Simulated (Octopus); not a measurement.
# Zr (P6_3/mmc) in Octopus: reference runs

How does Zr come out in PBEsol? The cell is run as given.

Program: Octopus 16.4. These are calculated values, not measurements. Logs are shortened: lines on timing, memory, paths and dates and some standing lists are left out, and cuts for length are marked.

## 1. The structure

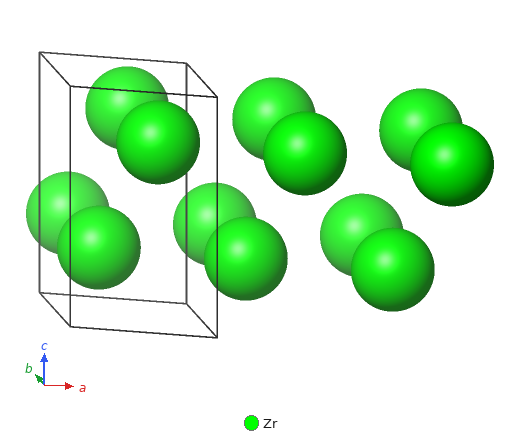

The structure, seen slightly off an axis (zirconium green).

## 2. Single point, PBEsol

inp reads:

```
CalculationMode = gs
UnitsOutput = eV_Angstrom
PeriodicDimensions = 3
ExperimentalFeatures = yes
PseudopotentialSet = pseudodojo_pbesol
%LatticeParameters
 1*angstrom | 1*angstrom | 1*angstrom
%
%LatticeVectors
 3.232 | 0 | 0
 -1.616 | 2.798994105 | 0
 0 | 0 | 5.147
%
%ReducedCoordinates
 "Zr" | 0.6666666667 | 0.3333333333 | 0.75
 "Zr" | 0.3333333333 | 0.6666666667 | 0.25
%
%Spacing
 0.14052174*angstrom | 0.14052174*angstrom | 0.13910811*angstrom
%
DerivativesOrder = 8
%KPointsGrid
 9 | 9 | 5
%
KPointsUseSymmetries = yes
XCFunctional = gga_x_pbe_sol + gga_c_pbe_sol
SmearingFunction = fermi_dirac
Smearing = 0.05*eV
ExtraStates = 10
Eigensolver = chebyshev_filter
ConvRelDens = 3e-7
MaximumIter = 120
%Output
 density | cube
 elf | cube
 potential | cube
%
```

Potentials or basis: pseudodojo_pbesol (PseudoDojo 0.4, PBEsol).

The run is started by

```bash
> OMP_NUM_THREADS=1 octopus > out.log
```

out.log:

```text
Running octopus

[... 13 lines left out ...]

Input: [AllElectronType = no]
Input: [PseudopotentialSet = pseudodojo_pbesol]
Reading Coordinates from ReducedCoordinates block

****************************** Species *******************************
  Species 'Zr'
    type             : pseudopotential
    file             : 'Zr.upf'
    file format      : UPF2
    valence charge   : 12.0
    atomic number    :  40
    form on file     : kleinman-bylander
    lmax             : 2
    llocal           : -1
    projectors per l : 2
    total projectors : 6
    application form : kleinman-bylander
    orbitals         : 10
    bound orbitals   : 10

**********************************************************************

***************************** Symmetries *****************************
Space group No.  194
International: P6_3/mmc
Schoenflies: D6h^4
Info: The system has    12 symmorphic symmetries that can be used.
  Index                Rotation matrix                      Fractional translations
    1 :     1   0   0     0   1   0     0   0   1      0.000000    0.000000    0.000000
    2 :    -1   0   0     0  -1   0     0   0  -1      0.000000    0.000000    0.000000
    3 :     0   1   0    -1  -1   0     0   0   1      0.000000    0.000000    0.000000
    4 :     0  -1   0     1   1   0     0   0  -1      0.000000    0.000000    0.000000
    5 :    -1  -1   0     1   0   0     0   0   1      0.000000    0.000000    0.000000
    6 :     1   1   0    -1   0   0     0   0  -1      0.000000    0.000000    0.000000
    7 :    -1  -1   0     0   1   0     0   0  -1      0.000000    0.000000    0.000000
    8 :     1   1   0     0  -1   0     0   0   1      0.000000    0.000000    0.000000
    9 :     0   1   0     1   0   0     0   0  -1      0.000000    0.000000    0.000000
   10 :     0  -1   0    -1   0   0     0   0   1      0.000000    0.000000    0.000000
   11 :     1   0   0    -1  -1   0     0   0  -1      0.000000    0.000000    0.000000
[... 266 lines left out ...]
      1       3      -38.988756    2.000000   ( 4.4E-07)
      1       5      -38.974733    2.000000   ( 1.2E-06)
      1       6      -38.974733    2.000000   ( 6.7E-07)
      1       4      -38.962542    2.000000   ( 1.5E-06)
      1       8      -38.950454    2.000000   ( 2.2E-06)
      1       7      -38.949325    2.000000   ( 8.5E-05)
[... 23 lines left out ...]
     22      26       22.576240    0.000000   ( 1.4E-01)
     22      24       22.761687    0.000000   ( 1.4E-01)
     22       8       22.832321    0.000000   ( 1.2E-01)
     22      23       22.853151    0.000000   ( 1.2E-01)
     22      11       22.976581    0.000000   ( 1.4E-01)
     22       7       23.170590    0.000000   ( 1.3E-01)
     22      47       23.435587    0.000000   ( 1.3E-01)
     22      20       23.508736    0.000000   ( 1.5E-01)

Density of states:

------------------------%---------------------------------------------
------------------------%---------------------------------------------
------------------------%---------------------------------------------
------------------------%---------------------------------------------
------------------------%---------------------------------------------
------------------------%---------------------------------------------
%-----------------------%---------------------------------------------
%-----------------------%%--------------------------%-%%---%----------
%-----------------------%%------------------------%%%%%%--%%----------
%-----------------------%%------------------------%%%%%%%%%%%%-%%%%%--
                                                     ^

Fermi energy =     9.162141 eV

**********************************************************************

*********************** SCF CYCLE ITER #    2 ************************
 etot  = -2.74175486E+03 abs_ev   =  6.35E+00 rel_ev   =  2.06E-02
 ediff =        3.37E-01 abs_dens =  1.02E-01 rel_dens =  4.27E-03
Matrix vector products: 1250
Converged eigenvectors: 0
[... 127 lines left out ...]
*********************** SCF CYCLE ITER #   13 ************************
 etot  = -2.75361021E+03 abs_ev   =  1.98E-04 rel_ev   =  6.27E-07
 ediff =        9.16E-06 abs_dens =  1.81E-06 rel_dens =  7.55E-08
Matrix vector products: 1250
Converged eigenvectors: 0

#  State  KPoint  Eigenvalue [eV]  Occupation    Error
      1       1      -39.857894    2.000000   ( 2.5E-07)
      1       2      -39.843948    2.000000   ( 2.5E-07)
      1       3      -39.843209    2.000000   ( 2.5E-07)
      1       6      -39.830023    2.000000   ( 2.5E-07)
      1       5      -39.830023    2.000000   ( 2.5E-07)
      1       4      -39.818592    2.000000   ( 1.5E-07)
      1       8      -39.807227    2.000000   ( 1.5E-07)
      1       7      -39.806138    2.000000   ( 2.5E-07)
[... 23 lines left out ...]
     22      14       21.330363    0.000000   ( 7.2E-02)
     22       8       21.355905    0.000000   ( 4.3E-02)
     22       7       21.361341    0.000000   ( 3.0E-02)
     22      20       21.441601    0.000000   ( 7.0E-02)
     22      11       21.503285    0.000000   ( 5.9E-02)
     22       4       21.531908    0.000000   ( 7.5E-02)
     22      23       21.618295    0.000000   ( 5.3E-02)
     22      24       21.792138    0.000000   ( 6.2E-02)

Density of states:

-------------------------%--------------------------------------------
-------------------------%--------------------------------------------
-------------------------%--------------------------------------------
-------------------------%--------------------------------------------
-------------------------%--------------------------------------------
%------------------------%--------------------------------------------
%-----------------------%%-----------------------------%----%---------
%-----------------------%%---------------------------%-%%---%---------
%-----------------------%%--------------------------%%%%%%-%%----%----
%-----------------------%%-------------------------%%%%%%%%%%%%-%%%%--
                                                       ^

Fermi energy =     8.899692 eV

**********************************************************************

Info: SCF converged in   13 iterations

** Warning:
**   Some of the states are not fully converged!

Info: Number of matrix-vector products:      16250
Info: Writing output to static/

Info: Finished writing information to 'restart/gs'.

Octopus emitted 18 warnings.
```

Wall time 3.9 min (1 thread of Intel Xeon 6975P-C (Granite Rapids), shared host); peak memory 1.2 GiB.

What came out:

```yaml
Free_energy: -2753.6268 eV
Band_gap_on_the_k_mesh: none (metal or under the smearing width)
```

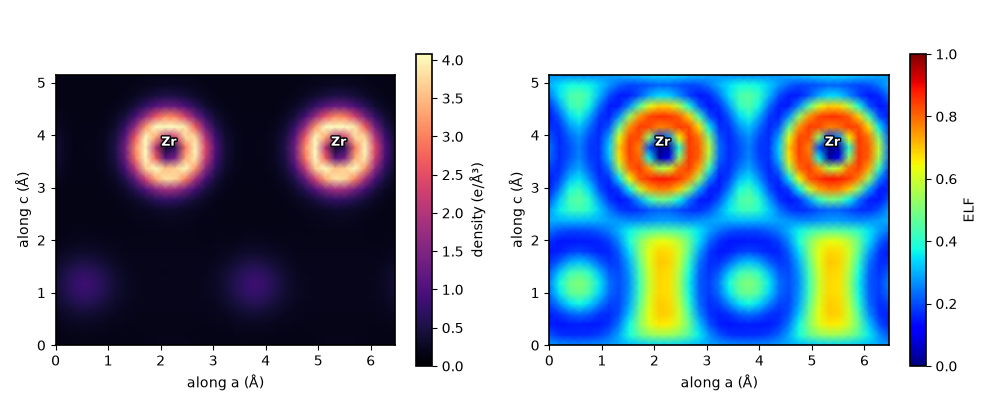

Density (left) and ELF (right) in the ac plane at y = 0.333 (fractional), which holds Zr. Only atoms in the plane are labelled. Both are smooth pseudo-fields of the valence electrons: close to the nuclei they are not physical.

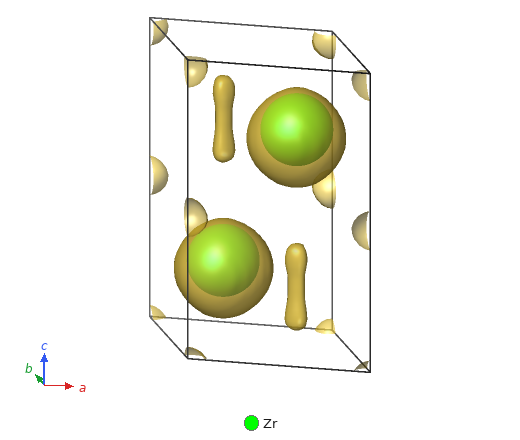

Surface of ELF = 0.67, just under the lower of the main maxima, in one cell; it is cut at the cell's faces.

Maxima of ELF: 0.73 between the atoms, 2.2 Å from Zr.
